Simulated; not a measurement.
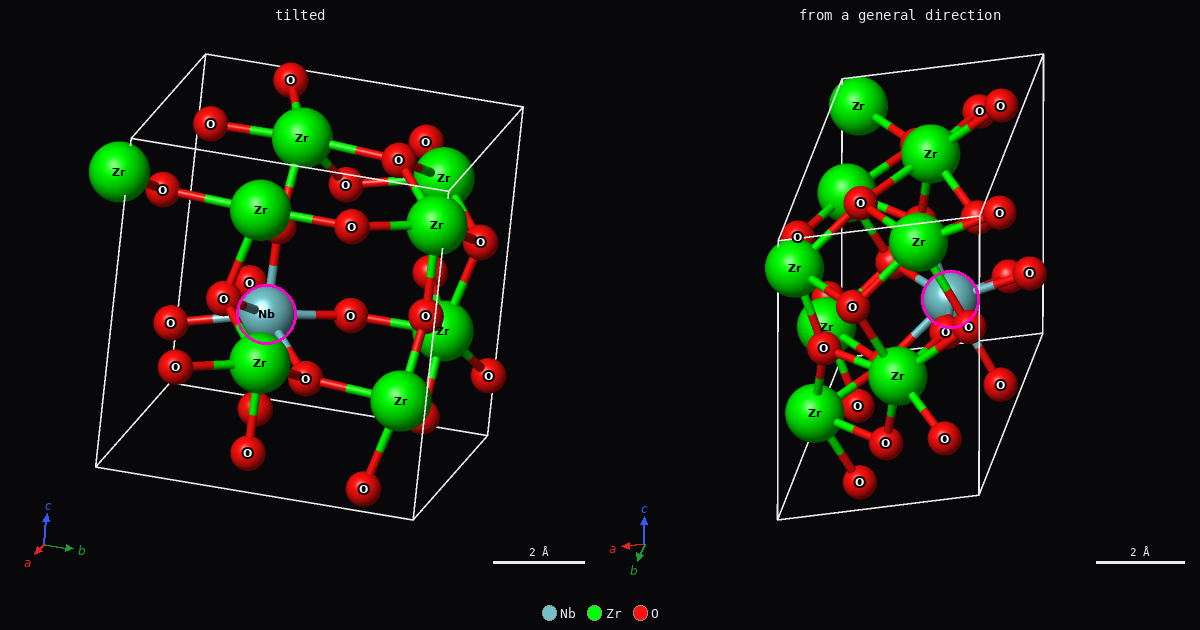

The crystal in a ball-and-stick representation, seen slightly off an axis and from a general direction. Atoms at the boundary of the supercell (the box) are drawn once for each face, edge or corner they touch. The host is ZrO2, in a cell of 24 sites, and the cell is neutral. A ring marks the defect's site.

Question: What defect is present?

Answer: Niobium on a zirconium site (a substitutional impurity). It is bonded to seven O at about 2.0 to 2.3 Å. Some metal-metal contacts may not be counted.

Electronic-structure method: unnamed code, DFT PBE, scalar-relativistic, plane waves, PAW. Parameters: an energy cutoff of 420 eV, k-grid 2×2×2, Gaussian smearing of 0.02 eV, collinear spins.

Question: Is the defect magnetic?

Answer: Yes, a net moment of 1.0 μB per cell in this solution.

The atoms were relaxed in the host's cell with the program, DFT PBE, scalar-relativistic, plane waves, PAW.

Time and hardware: the PBE relaxation behind this (24 atoms in its input) took 49 s of wall time on 8 threads of Arm Neoverse V1, with a peak memory of 1.5 GiB. The machine was shared with other jobs. The program was a development build.
